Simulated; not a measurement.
System: Rb, space group Cmcm (No. 63).

Starting cell:
```
Rb
1.0
     4.83867    0.00000    0.00000
     0.00000    4.69499    0.00000
     0.00000    0.00000   15.67621
Rb
4
Direct
  0.25039 0.25000 0.88139
  0.24961 0.75000 0.38139
  0.75039 0.25000 0.61861
  0.74961 0.75000 0.11861
```

One of the inputs:
```
crystal:
  lattice:
    - [5.0135406957, 0.0, 0.0]
    - [0.0, 4.5356472336, 0.0]
    - [0.0, 0.0, 15.4775592457]
  atoms:
    - { symbol: Rb, position: [0.2581358936, 0.25, 0.8790412824] }
    - { symbol: Rb, position: [0.2418641064, 0.75, 0.3790412824] }
    - { symbol: Rb, position: [0.7581358936, 0.25, 0.6209587176] }
    - { symbol: Rb, position: [0.7418641064, 0.75, 0.1209587176] }
basis:
  ecutwfc: 420
kpoints:
  mp_grid: { grid: [8, 10, 4] }
hamiltonian:
  xc: pbesol
scf:
  occupations: { method: gaussian, width: 0.1 }
output:
  forces: true
  stress: true
  eigenvalues: true
relax:
  adjacent_minimum: "off"
  f_tol: 0.005
  max_steps: 80
  cell: { stress_tol: 0.05 }
```

Launched with:
```bash
dft run input.yaml --threads 1 --pin off --max-ram 2560MiB --backend cpu --events-out ev --progress --plain --runs-dir out
```

How it was computed, with an electronic-structure code: third-order Birch-Murnaghan fit to density functional energies at scaled volumes of the given relaxed cell, shape and atoms relaxed at each volume (as far as symmetry leaves them free); energies count from the fitted minimum; plane waves with PAW datasets, Γ-centred k mesh. Level: PBEsol, no spin polarisation.

```csv
setting,value
wave cutoff,420 eV
k mesh,8×10×4
occupations,Gaussian
smearing width,0.1 eV
```

Predict the energy above the minimum and pressure against volume. The volume takes the values 78.347, 81.018, 83.689, 86.360, 89.031, 91.702, 94.373, 97.934 Å³/atom.

A third-order Birch–Murnaghan fit gives V0 = 89.00 Å³/atom, B0 = 2.66 GPa and B′ = 3.8. The energy above the minimum is 13.0 meV/atom at volume 78.347 Å³/atom and 6.3 meV/atom at 97.934 Å³/atom; the lowest computed point is at volume 89.031 Å³/atom (0.0 meV/atom), and no other minimum shows. The pressure falls from 0.43 GPa at volume 78.347 Å³/atom to −0.21 GPa at 97.934 Å³/atom, and changes sign near 89.0 Å³/atom. The solid is metallic at every point.

| volume (Å³/atom) | energy above the minimum (meV/atom) | pressure (GPa) |
| --- | --- | --- |
| 78.347 | 13.0 | 0.43 |
| 81.018 | 6.9 | 0.30 |
| 83.689 | 2.9 | 0.19 |
| 86.360 | 0.7 | 0.09 |
| 89.031 | 0.0 | 0.00 |
| 91.702 | 0.6 | −0.08 |
| 94.373 | 2.5 | −0.14 |
| 97.934 | 6.3 | −0.21 |

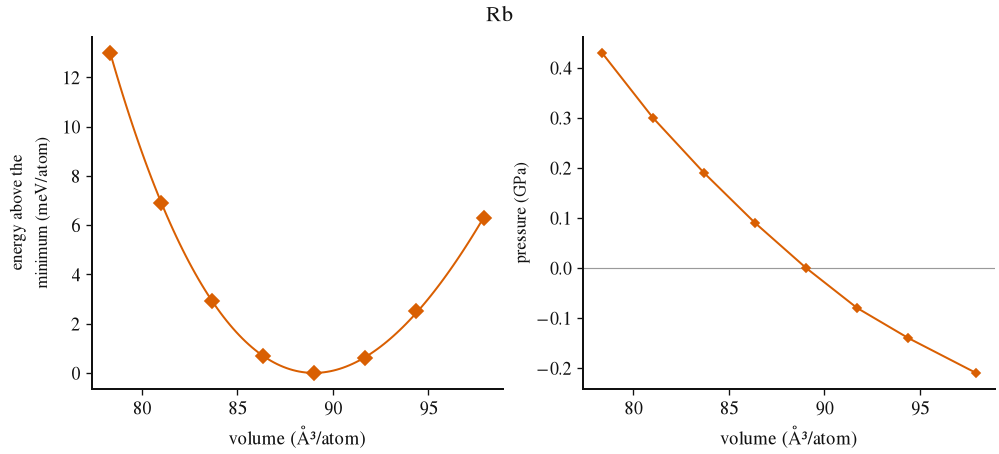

Caveats: structure snapped to symmetry.

Wall-clock times with 4 atoms in the input, where recorded: PBEsol fixed-volume relaxation (7 runs), 60 s to 2.5 min each; PBEsol cell relaxation, 3.9 min. They ran on one thread of Arm Neoverse V1. This isn't a like-for-like benchmark. The hosts were shared, so the times are rough. The program was a development build.
